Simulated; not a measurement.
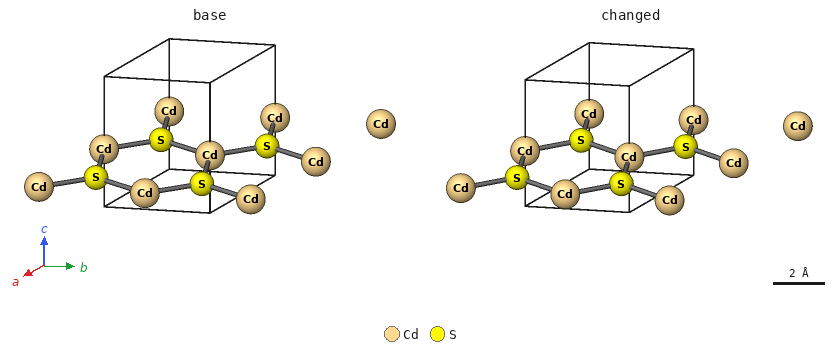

Left: a symmetric starting cell of CdS. Right: the same structure after one change, at the same scale. The picture is a ball-and-stick view of the cell of the calculation, repeated 2 × 2 × 1 with one cell outlined, seen from a free direction.

Method: DFT PBEsol, scalar-relativistic, plane waves, PAW. Set-up: plane-wave cutoff 420 eV; k-point mesh 9 × 9 × 6; occupations gaussian; smearing width 0.02 eV; no spin polarisation.

What was changed?

Answer. The cell is strained by −3.0 % along c and −1.5 % across it (volume −5.8 %) and atoms are displaced by 0.03 Å relative to the cell: Cd 0.03 Å along −c, S 0.03 Å along +c. No relaxation follows. The starting cell wasn't computed here and needn't be at equilibrium, so the pressure needn't be due to the change alone.

And its effect?

Answer. The pressure is −0.2 GPa (not all of it need come from the change, since the unchanged cell can be under pressure at this level too). The principal stresses (compression positive) are 0.0 GPa along c and −0.4 GPa across it. The forces stay under 0.01 eV/Å. Some distances before and after: Cd–S 2.461 → 2.424 Å. The space group stays P3m1 (No. 156).

Time and hardware: the PBEsol single point behind this (2 atoms in its input) took 3.9 s of wall time on one thread (processor not recorded). Launch command: `dft run input.yaml --threads 1 --pin off --max-ram 1331MiB --backend cpu --events-out ev --progress --plain --runs-dir out`. The program was a development build.
